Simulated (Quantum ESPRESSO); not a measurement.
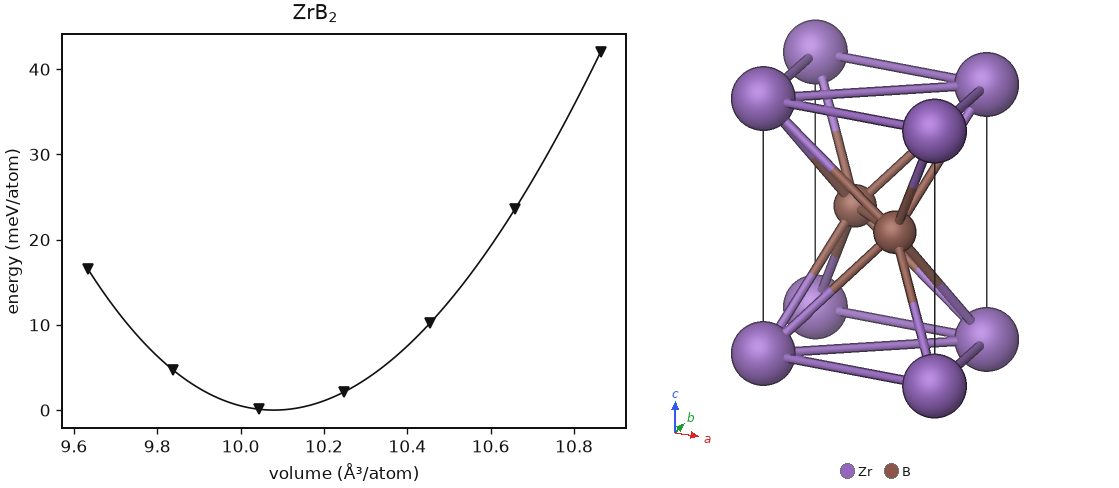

The plot gives the computed energy against volume for ZrB₂, space group P6/mmm (No. 191). The conventional cell is drawn beside the plot.

The given structure:
```
CELL_PARAMETERS angstrom
3.17000 0.00000 0.00000
-1.58500 2.74530 0.00000
0.00000 0.00000 3.53300
ATOMIC_POSITIONS crystal
Zr 0.00000 0.00000 0.00000
B 0.66667 0.33333 0.50000
B 0.33333 0.66667 0.50000
```

Method: plane-wave DFT, non-collinear spins; energies at scaled volumes of the given cell, shape and fractions fixed, counted from the fit's minimum, third-order Birch-Murnaghan fit (Quantum ESPRESSO 7.5). Level: PBE with D3(BJ), spin-orbit coupling, noncollinear.

k mesh 4×4×3; occupations Fermi–Dirac; smearing width 0.025 eV; potentials PseudoDojo 0.4 FR PBE standard; wave cutoff 1034 eV; density cutoff 4136 eV.

From this curve and the settings, what does the calculation give for the pressure at the same points?

The pressure falls from 12.28 GPa at volume 9.63 Å³/atom to −16.20 GPa at 10.86 Å³/atom, and changes sign near 10.08 Å³/atom.

```csv
volume (Å³/atom),pressure (GPa)
9.63,12.28
9.84,6.28
10.04,0.85
10.25,-4.07
10.45,-8.52
10.66,-12.55
10.86,-16.20
```

Keep in mind: coarse k mesh; the atomic fractions, and in a volume scan the shape, are frozen while scaling, which makes layered, chain and framework solids too stiff.

Wall-clock times with 3 atoms in the input: PBE+D3(BJ) single point with spin-orbit coupling (6 runs), 59 to 61 s each; PBE+D3(BJ) equation of state with spin-orbit coupling, 6.9 min. They ran on one thread of Arm Neoverse V1. Launch command: `OMP_NUM_THREADS=1 pw.x -in pw.in > pw.out`. Each time covers all that its run computed. The hosts were shared, so the times are rough.
